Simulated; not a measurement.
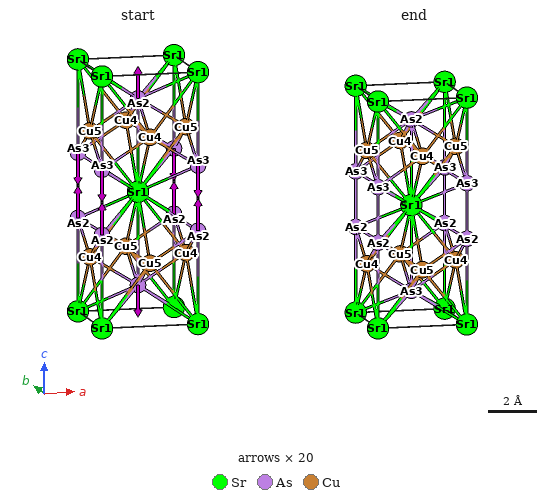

The structure of a crystal of SrCu2As2 (set up in I4/mmm) before (left) and after (right) a relaxation, at one scale. The purple arrows give the displacements (the part carried along by the change of the cell is left out), 20 times their true length.

A ball-and-stick model of the conventional cell (2 times the calculation's cell), seen slightly off an axis. Lengths and directions refer to the drawn axes.

The run lets cell and atoms move.

The calculation used Kohn-Sham DFT of a periodic cell, PBEsol, built-in PAW.

Input file:
```yaml
crystal:
  lattice:
    - [-2.0927710512, 2.0927710512, 5.4109301917]
    - [2.0927710512, -2.0927710512, 5.4109301917]
    - [2.0927710512, 2.0927710512, -5.4109301917]
  atoms:
    - { symbol: Sr, position: [0.0, 0.0, 0.0] }
    - { symbol: As, position: [0.37026857, 0.37026857, 0.0] }
    - { symbol: As, position: [0.62973143, 0.62973143, 0.0] }
    - { symbol: Cu, position: [0.75, 0.25, 0.5] }
    - { symbol: Cu, position: [0.25, 0.75, 0.5] }
hamiltonian:
  xc: pbesol
  pseudopotentials: { kind: paw }
kpoints:
  mp_grid: { grid: [7, 7, 7] }
scf:
  occupations: { method: fermi_dirac, width: 0.05 }
output:
  forces: true
  stress: true
  eigenvalues: true
relax:
  f_tol: 0.01
  max_steps: 40
  cell: { stress_tol: 0.05, p_target: 30.0 }
```

Launched with:
```bash
dft run input.yaml --threads 2 --pin off --max-ram 5632MiB --backend cpu --events-out ev --progress --plain --runs-dir out
```

**Describe what moved and what it gained.**

The largest moves relative to the cell, 0.071 Å, are those of As2 and As3. As3 goes along −c. Sr and Cu stay in place. The volume changes by −22.9 %, with a = b 4.186 → 3.875 Å (−7.4 %), c 10.822 → 9.743 Å (−10.0 %). Near-neighbour distances that change, for instance: As2–As3 2.808 → 2.386 Å, Sr1–As2 4.007 → 3.678 Å, Sr1–Cu4 3.420 → 3.112 Å, Sr1–As2 (another image) 3.276 → 2.988 Å. The space group stays I4/mmm (No. 139). The energy rises by 1.405 eV per cell of the calculation in 6 accepted moves (7 points after the start). With the target pressure of 30 GPa, the enthalpy E + pV changes by −2.651 eV per cell of the calculation. Largest force component: 0.039 eV/Å at the start, 0.00052 eV/Å at the end. Pressure: −2.18 GPa at the start and 29.99 GPa at the end. At 1 point the geometry stayed and the basis and grid were re-selected for the new cell (energy shift of 5.8 meV per cell of the calculation at most each time). The run took 56 s on 2 threads of Arm Neoverse V1, on a shared host, peak memory 0.49 GiB.
